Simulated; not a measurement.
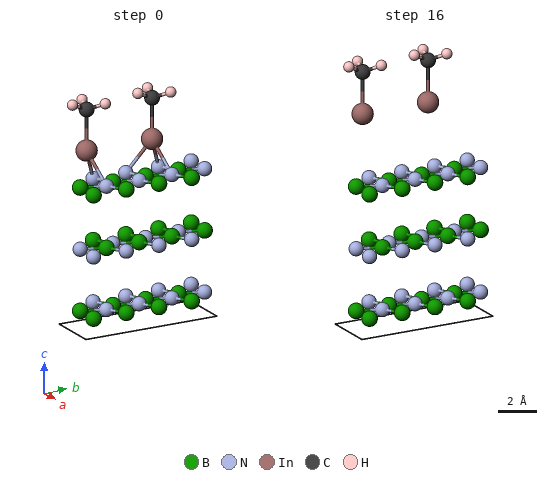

The structure of a slab of composition InB12H3CN12 (cut from the P6_3/mmc phase) before (left) and after (right) a constrained relaxation, at one scale.

A ball-and-stick model of the 1 × 2 repeat of the cell, outlined in the plane, without the vacuum (origin shifted), seen slightly off an axis.

Case: InCH3 put at a hollow B-N site. The slab is the (0 0 1) face of BN with InCH3 on it. 8 atoms are held fixed.

Method: DFT PBE+D3(BJ), scalar-relativistic, plane waves, PAW.

Input
```yaml
crystal:
  lattice:
    - [5.0128762177, 0.0, 0.0]
    - [-2.5064381088, 4.3412781505, 0.0]
    - [0.0, 0.0, 28.1765490528]
  atoms:
    - { symbol: B, position: [0.1666666667, 0.3333333333, 0.301669306] }
    - { symbol: B, position: [0.1666666667, 0.8333333333, 0.301669306] }
    - { symbol: B, position: [0.6666666667, 0.3333333333, 0.301669306] }
    - { symbol: B, position: [0.6666666667, 0.8333333333, 0.301669306] }
    - { symbol: "N", position: [0.3333333333, 0.1666666667, 0.301669306] }
    - { symbol: "N", position: [0.3333333333, 0.6666666667, 0.301669306] }
    - { symbol: "N", position: [0.8333333333, 0.1666666667, 0.301669306] }
    - { symbol: "N", position: [0.8333333333, 0.6666666667, 0.301669306] }
    - { symbol: B, position: [0.3333333333, 0.1666666667, 0.4190869685] }
    - { symbol: B, position: [0.3333333333, 0.6666666667, 0.4190869685] }
    - { symbol: B, position: [0.8333333333, 0.1666666667, 0.4190869685] }
    - { symbol: B, position: [0.8333333333, 0.6666666667, 0.4190869685] }
    - { symbol: "N", position: [0.1666666667, 0.3333333333, 0.4190869685] }
    - { symbol: "N", position: [0.1666666667, 0.8333333333, 0.4190869685] }
    - { symbol: "N", position: [0.6666666667, 0.3333333333, 0.4190869685] }
    - { symbol: "N", position: [0.6666666667, 0.8333333333, 0.4190869685] }
    - { symbol: B, position: [0.1666666667, 0.3333333333, 0.536504631] }
    - { symbol: B, position: [0.1666666667, 0.8333333333, 0.536504631] }
    - { symbol: B, position: [0.6666666667, 0.3333333333, 0.536504631] }
    - { symbol: B, position: [0.6666666667, 0.8333333333, 0.536504631] }
    - { symbol: "N", position: [0.3333333333, 0.1666666667, 0.536504631] }
    - { symbol: "N", position: [0.3333333333, 0.6666666667, 0.536504631] }
    - { symbol: "N", position: [0.8333333333, 0.1666666667, 0.536504631] }
    - { symbol: "N", position: [0.8333333333, 0.6666666667, 0.536504631] }
    - { symbol: In, position: [1.0, 1.0, 0.5982581125] }
    - { symbol: C, position: [1.0, 1.0, 0.676337227] }
    - { symbol: H, position: [0.8009202766, 1.0118536293, 0.6891031622] }
    - { symbol: H, position: [0.9881463707, 0.7890666473, 0.6891031622] }
    - { symbol: H, position: [1.2109333527, 1.1990797234, 0.6891031622] }
basis:
  ecutwfc: 420
kpoints:
  mp_grid: { grid: [6, 6, 1] }
hamiltonian:
  xc: pbe
  dispersion: d3bj
scf:
  occupations: { method: gaussian, width: 0.05 }
output:
  forces: true
  eigenvalues: true
  write_density: true
  write_potential: true
  elf: true
  volumetric_format: npy
relax:
  adjacent_minimum: "off"
  f_tol: 0.03
  max_steps: 70
  constraints: [{ sites: [0, 1, 2, 3, 4, 5, 6, 7] }]
efield:
  axis: 3
  dipole_correction: true
  ramp_width: 0.04
```

Run as
```bash
dft run input.yaml --threads 4 --pin off --max-ram 10240MiB --backend cpu --events-out ev --progress --plain --runs-dir out
```

Question: Summarise the run.

Answer: The largest moves, 2.05 Å, are those of H27, H28 and H29. H29 goes along the normal (+c). Largest moves by element: H 2.05 Å, C 2.01 Å, In 1.96 Å, N 0.06 Å, B 0.05 Å. The cell doesn't change. Among the contacts that change: N21–In25 2.263 → 3.937 Å, In25–C26 2.200 → 2.248 Å, C26–H27 1.090 → 1.102 Å. Near contacts open, among them: N21–In25 (2.26 → 3.94 Å), N23–In25 (2.26 → 3.94 Å), N24–In25 (2.26 → 3.94 Å). Bond angles that change, for instance: H27–C26–H28 109.7° → 107.7°. The energy falls by 5.020 eV per cell of the calculation in 14 accepted moves (16 points after the start). The largest force component goes from 7.9 to 0.0084 eV/Å. The line search rejected the trial step at point 15 of the run, counted from 0. 1 step only repeated the SCF at the same geometry. The forces were under the threshold at step 13 (counted from 0), but the run went on from there. The run took 2.1 min on 4 threads of Intel(R) Xeon(R) 6975P-C (Granite Rapids) (shared host), peak memory 1.6 GiB.

Limits of the set-up: the periodic images lie only 5.0 Å apart, so the values are limited by the cell's size.
